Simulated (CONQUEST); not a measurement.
# A series of single points on PtS

System: PtS (4 atoms in the cell).
Method: Kohn-Sham DFT of a periodic cell, PBE, PseudoDojo NC PBE, no spin polarisation (CONQUEST 1.3).

The 7 runs differ only in the geometry, by an even scaling of the cell at fixed fractional positions. The structure derives from a Materials Project entry.

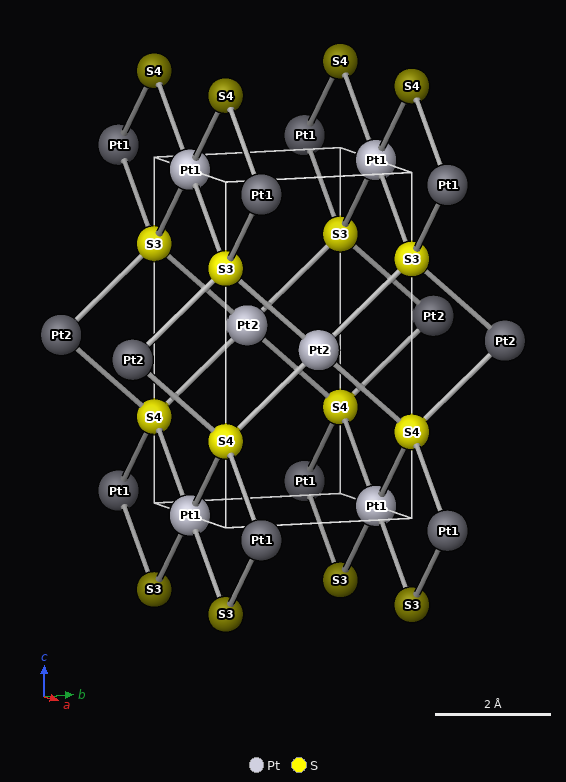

Figure 1. The structure of run 4 (ball-and-stick view of the cell of the calculation, seen slightly off an axis; neighbours outside the cell are drawn fainter; atoms are numbered from 1 in the order of the input).

### Input of run 4
```
IO.Title PtS
IO.Coordinates coords.dat
IO.FractionalAtomicCoords T
IO.Iprint 2
IO.Iprint_init 1
General.NumberOfSpecies 2
General.PseudopotentialType hamann
AtomMove.TypeOfRun static
AtomMove.FullStress T
Grid.PointsAlongX 36
Grid.PointsAlongY 36
Grid.PointsAlongZ 60
DM.SolutionMethod diagon
Diag.MPMesh T
Diag.GammaCentred T
Diag.MPMeshX 8
Diag.MPMeshY 8
Diag.MPMeshZ 5
Diag.kT 0.00183747
minE.SCTolerance 1e-6
SC.MaxIters 100
IO.AtomChargeOutput T
%block ChemicalSpeciesLabel
1 195.080 Pt
2 32.070 S
%endblock
```

Command:
```bash
OMP_NUM_THREADS=1 Conquest
```

Lattice vectors (Å) and fractional positions of run 4:
```
   3.494462    0.000000    0.000000
   0.000000    3.494462    0.000000
   0.000000    0.000000    6.116294
Pt  0.500000  0.000000  0.000000
Pt  0.000000  0.500000  0.500000
S   0.000000  0.000000  0.750000
S   0.000000  0.000000  0.250000
```

Run 2 has the same physical settings and fractional positions; its lattice vectors (Å) are:
```
   3.447233    0.000000    0.000000
   0.000000    3.447233    0.000000
   0.000000    0.000000    6.033631
```

### Results, with one run withheld

| run | volume per atom (Å³) | free energy per atom, from the lowest run given (meV) | pressure (GPa) | gap on the mesh (eV) |
| --- | --- | --- | --- | --- |
| 1 | 17.552 | 89.56 | 17.29 | 0.48 |
| 2 | 17.925 | ? | ? | ? |
| 3 | 18.298 | 28.71 | 9.07 | 0.28 |
| 4 | 18.672 | 12.02 | 5.48 | 0.19 |
| 5 | 19.045 | 2.80 | 2.53 | 0.00 |
| 6 | 19.419 | 0.00 | −0.02 | 0.00 |
| 7 | 19.792 | 2.86 | −2.49 | 0.00 |

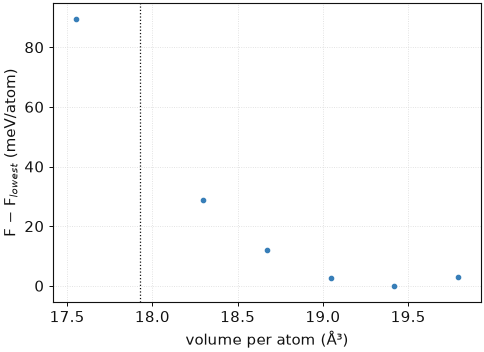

Figure 2. Free energy per atom of the runs given; the dotted line marks run 2.

Fit the runs given and predict run 2.

A cubic polynomial in V^(−2/3) (the Birch–Murnaghan form), fitted to the 6 runs given, misses them by at most 0.04 meV per atom. With x = V^(−2/3) − 0.14158 Å⁻², it reads F = 8.8497 + 5763.1 x + 9.705e+05 x² + 9.3198e+06 x³ (meV per atom). At run 2 it gives 54.13 meV per atom, and the run itself gives 54.43. The slope of the fit gives a pressure −dF/dV of 12.96 GPa there, and the run prints 13.07 GPa. The two needn't agree exactly: the fit is approximate, and the printed stress is taken on a finite basis. The fit has its minimum at 19.407 Å³ per atom, where V d²F/dV² gives 124 GPa. Cell shape and fractional positions are held, so this is the stiffness under even scaling; the relaxed bulk modulus wasn't computed. The gap on the mesh lies between 0.00 eV (run 5) and 0.48 eV (run 1); run 2 has 0.38 eV. These are gaps of this functional on this mesh, which can miss the band edges; they aren't the measured gap.

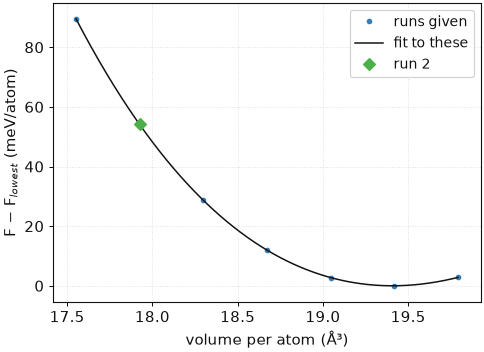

Figure 3. The fit and the withheld run.

### Some lines of the output (run 2)
```
[...]
          DFT Total Energy                 :      -283.231623749037340 Ha
          Free Energy (E-TS)               :      -283.261501302948943 Ha
          DFT Total Energy                 :      -283.255160981074425 Ha
          Free Energy (E-TS)               :      -283.259257371646811 Ha
          DFT Total Energy                 :      -283.259220264863075 Ha
          Free Energy (E-TS)               :      -283.259241799754363 Ha
          DFT Total Energy                 :      -283.259231675968920 Ha
          Free Energy (E-TS)               :      -283.259241280905371 Ha
          DFT Total Energy                 :      -283.259232317133296 Ha
          Free Energy (E-TS)               :      -283.259240986660870 Ha
          DFT Total Energy                 :      -283.259232062690387 Ha
      | Free Energy as E-TS      =      -283.259240986660870 Ha
      |* DFT total energy        =      -283.259232062690387 Ha
    force: Average pressure:     13.06587709 GPa
```

Notes: Spin–orbit coupling is left out, which matters for Pt. With a small basis of atomic orbitals these values can differ much from converged plane-wave results.

Cost: 7 timed runs behind this (PBE equation of state) took 1.7 to 2.5 min of wall time each (median 1.7 min), on one thread of Intel Xeon Platinum 8259CL (Skylake/Cascade Lake). The hosts were shared with other jobs, which can slow a run.
